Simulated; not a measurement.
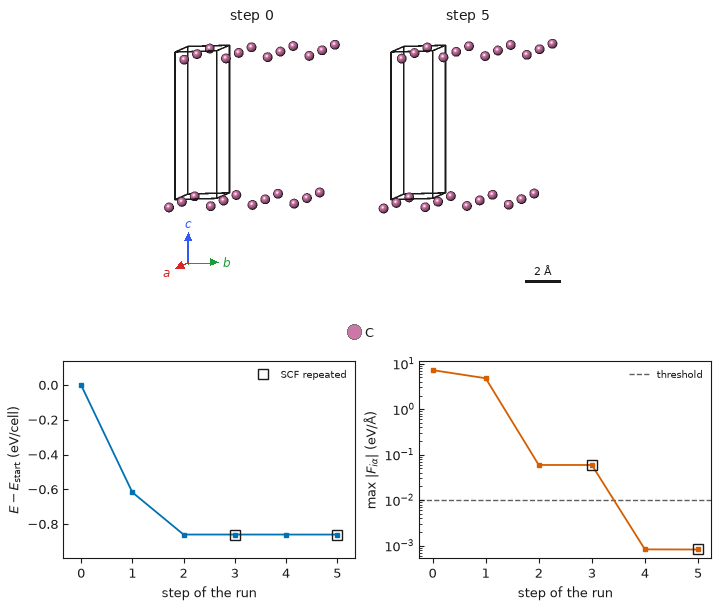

First and last geometry of a relaxation of crystalline C (set up in P-1), with the history of the run. The picture is a ball-and-stick view of the cell of the calculation, repeated 3 × 4 × 1 with one cell outlined, seen slightly off an axis.

Case: all atoms moved at random, sigma 0.15 Å for each component; relaxed back.

Method: DFT LDA, scalar-relativistic, plane waves, PAW. Settings: plane-wave cutoff 420 eV; k-point mesh 18 × 18 × 4; occupations gaussian; smearing width 0.15 eV; no spin polarisation; atoms relaxed in a fixed cell; force threshold 0.01 eV/Å; at most 80 steps.

Q: Read the history and describe the run.

A: It converged. The largest moves, 0.11 Å, are those of C atoms. The cell stays as it was. Near-neighbour distances that change, for instance: C–C 1.589 → 1.412 Å, C–C 1.318 → 1.412 Å, C–C 1.362 → 1.411 Å. Among the angles between lasting bonds that change: C–C–C 131.6° → 120.0°, C–C–C 111.7° → 120.0°, C–C–C 114.2° → 120.0°. Within 0.06 Å the space group is C2/m at the start and P6/mmm at the end; at a tighter tolerance it can be lower. After 3 accepted moves (5 points after the start) the energy has fallen by 0.860 eV per cell of the calculation. Largest force component: 7.2 eV/Å at the start, 0.00082 eV/Å at the end. 2 steps only repeated the SCF at the same geometry.

Limits of the set-up: without a dispersion correction the spacing of layers or molecules that only dispersion holds together is unreliable.

Time and hardware: the LDA relaxation behind this (2 atoms in its input) took 2.5 min on one thread of Intel Xeon at 2.5 GHz (Skylake/Cascade Lake), with a peak memory of 0.55 GiB. Command: `dft run input.yaml --threads 1 --pin off --max-ram 2560MiB --backend cpu --events-out ev --progress --plain --runs-dir out`. The host was shared, and the program was a development build.
